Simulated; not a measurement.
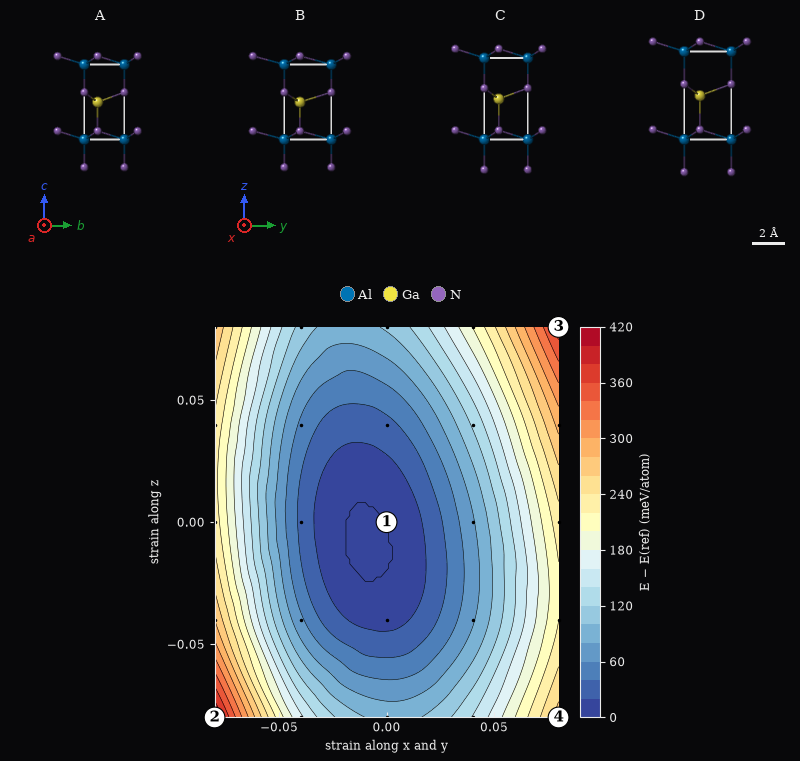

A scan of crystalline AlGaN2 (P3m1): the cell is strained equally along x and y and separately along z, with the atoms kept at their fractional coordinates. x, y and z are the Cartesian axes of the input. The map is interpolated between the computed points (dots). The frames are shuffled; each belongs to one numbered point. The picture is a ball-and-stick view of the cell of the calculation, seen along the a axis.

Computed with DFT LDA, scalar-relativistic, plane waves, PAW. (plane-wave cutoff 420 eV; k-point mesh 12 × 12 × 6; occupations gaussian; smearing width 0.05 eV; no spin polarisation). Energies (free energies at the smearing named) are counted from the cell as listed in its source, which wasn't relaxed.

Which frame belongs to which numbered point?

Answer. Point 1 is frame C, at (0.000, 0.000) and 0 meV/atom; 2 is frame A, at (−0.080, −0.080) and 403 meV/atom; 3 is frame D, at (0.080, 0.080) and 371 meV/atom; 4 is frame B, at (0.080, −0.080) and 268 meV/atom. In pairs of (strain along x and y; strain along z): the lowest computed point lies at (0.000, 0.000) (0 meV/atom), the highest at (−0.080, −0.080) (403 meV/atom). The valley is tilted: raising the in-plane strain is made harder by raising the strain along z (cross term 0.18 of the geometric mean of the two curvatures). Over the ranges scanned the energy rises more along the first axis, the in-plane strain. The pressure runs from −30.9 GPa at (0.080, 0.080) to 73.5 GPa at (−0.080, −0.080).

Timing: 25 of the runs behind this (LDA single point; inputs of 4 atoms) took 1.8 to 10 s of wall time each (median 6.7 s), on 1 to 2 threads of Intel Xeon 6975P-C (Granite Rapids) or Intel Xeon Platinum 8259CL (Skylake/Cascade Lake). Launch command of the longest: `dft run input.yaml --threads 1 --pin off --max-ram 2560MiB --backend cpu --events-out ev --progress --plain --runs-dir out`. The hosts were shared, and the program was a development build.
